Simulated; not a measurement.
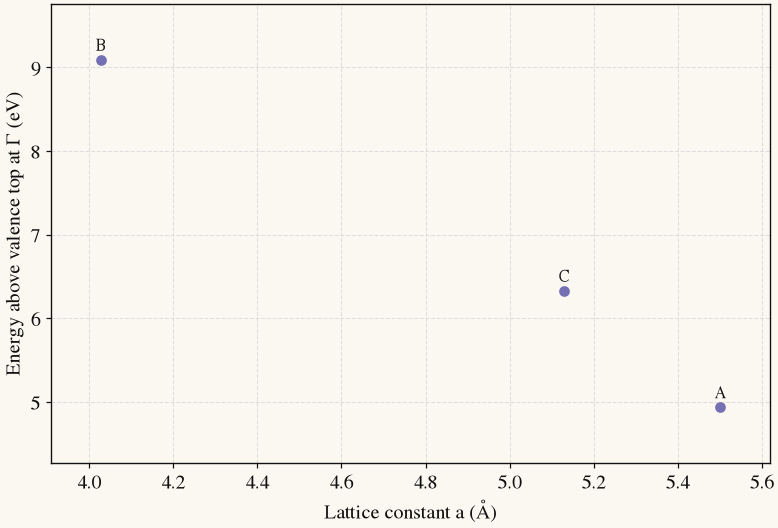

Lowest conduction level at Γ, counted from the valence-band top at Γ, for three rocksalt crystals against the lattice constant, each in its database cell. All by the program with PBE, without spin-orbit coupling, no moments; potentials: built-in PAW set; built-in PAW.

**Which letter is which compound? They are LiCl, LiF and LiBr.**

A is LiBr; B is LiF; C is LiCl.

**How does the value at Γ change from F to Br?**

LiF 9.09, LiCl 6.33 and LiBr 4.94 eV: it falls at each step to the heavier element.

| compound | a (Å) | k mesh | Γ (eV) |
| --- | --- | --- | --- |
| LiF | 4.028 | 10×10×10 | 9.09 |
| LiCl | 5.130 | 9×9×9 | 6.33 |
| LiBr | 5.501 | 8×8×8 | 4.94 |

LDA, GGA and most meta-GGA functionals understate gaps. LiBr: spin-orbit coupling is left out, which matters for Br.

Cost: 3 timed runs behind this (inputs of 2 atoms) needed 1.7 to 12 s of wall time each, on 1 to 2 threads of Arm Neoverse N1 or Intel Xeon at 2.3 GHz (where recorded). Some hosts were shared with other jobs. The program was a development build.
